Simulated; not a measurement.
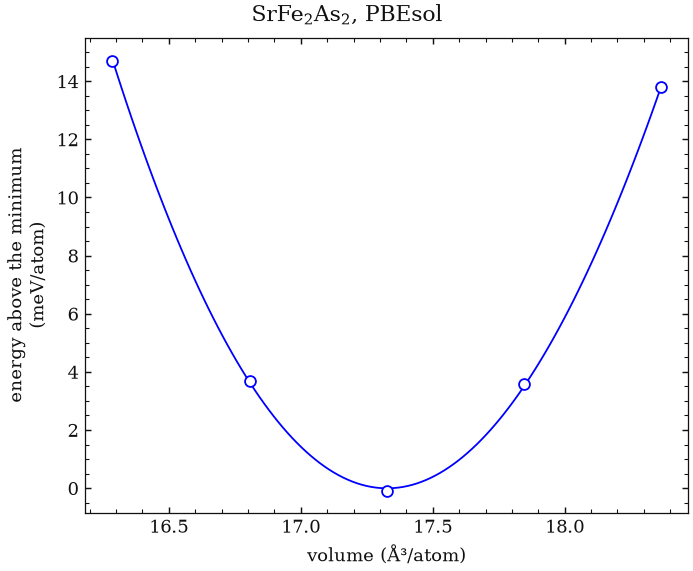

The plot gives the computed energy above the minimum against volume for SrFe₂As₂, space group I4/mmm (No. 139).

Starting cell:
```
Sr Fe As
1.0
    -1.96060    1.96060    5.63402
     1.96060   -1.96060    5.63402
     1.96060    1.96060   -5.63402
Sr Fe As
1 2 2
Direct
  0.00000 0.00000 0.00000
  0.25000 0.75000 0.50000
  0.75000 0.25000 0.50000
  0.35402 0.35402 0.00000
  0.64598 0.64598 0.00000
```

Calculation: third-order Birch-Murnaghan fit to density functional energies at scaled volumes of the given relaxed cell, shape and atoms relaxed at each volume (as far as symmetry leaves them free); energies count from the fitted minimum; plane waves with PAW datasets, Γ-centred k mesh. Level: PBEsol, no spin polarisation.

```tsv
setting	value
wave cutoff	420 eV
k mesh	12×12×12
occupations	Gaussian
smearing width	0.1 eV
```

From this curve and the settings, what does the calculation give for the pressure at the same points?

The pressure falls from 4.62 GPa at volume 16.286 Å³/atom to −4.04 GPa at 18.365 Å³/atom, and changes sign near 17.32 Å³/atom.

| volume (Å³/atom) | pressure (GPa) |
| --- | --- |
| 16.286 | 4.62 |
| 16.806 | 2.36 |
| 17.325 | 0.00 |
| 17.845 | −2.16 |
| 18.365 | −4.04 |

Caveats: no spin polarisation, a magnetic state may lie lower; pressure derivative unusual.

Wall-clock times with 5 atoms in the input, where recorded: PBEsol cell relaxation, 2.7 min; PBEsol fixed-volume relaxation (4 runs), 2.6 to 3.2 min each. They ran on one thread of Arm Neoverse V2. Launch command: `dft run input.yaml --threads 1 --pin off --max-ram 2560MiB --backend cpu --events-out ev --progress --plain --runs-dir out`. Each time covers all that its run computed. The hosts were shared, and the program was a development build.
